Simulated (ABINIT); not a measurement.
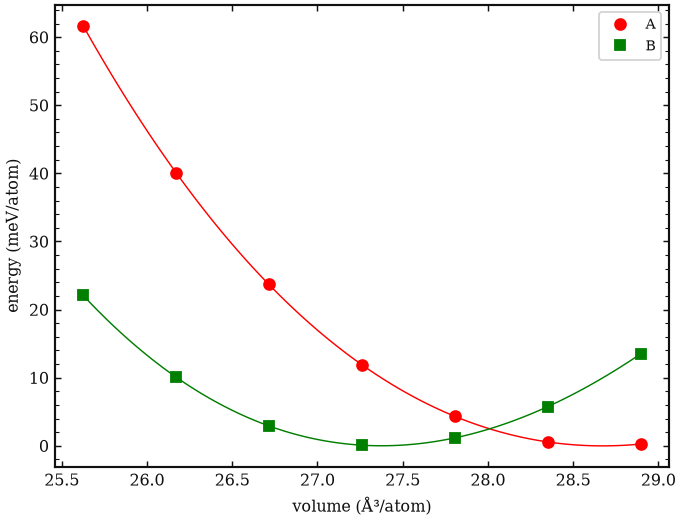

The figure compares two calculations of the energy against volume, each curve from its own zero. The first is for Se, space group P3_121 (No. 152).

The cell holds 3 atoms.

Method: plane-wave DFT, no spin polarisation; energies at scaled volumes of the given cell, shape and fractions fixed, counted from the fit's minimum, third-order Birch-Murnaghan fit (ABINIT 10.8.3). Level: PBEsol.

- k mesh: 7×7×6
- occupations: Fermi–Dirac
- smearing width: 0.05 eV
- potentials: JTH PAW PBE v2.0
- wave cutoff: 272.1 eV
- program settings: ecut fine grid 544.228 eV

In the second, the level changes from PBEsol to PBE.

### Which of A and B is the second calculation, and what did the change do?

A. The equilibrium volume rises from 27.38 to 28.67 Å³/atom (+4.7 %) and the bulk modulus falls from 56.3 to 50.3 GPa (−11 %).

For both, limits of the calculation: pressures at fixed basis lie under the slope of the energies; the atomic fractions, and in a volume scan the shape, are frozen while scaling, which makes layered, chain and framework solids too stiff.

V0 and the bulk modulus come from third-order Birch–Murnaghan fits.

Wall times with 3 atoms in the input: PBE equation of state, 78 s; PBEsol equation of state, 1.8 min. They ran on one thread of Arm Neoverse V1. Launch command: `abinit run.abi > log 2>&1`. This isn't a like-for-like benchmark. The hosts were shared, so the times are rough.
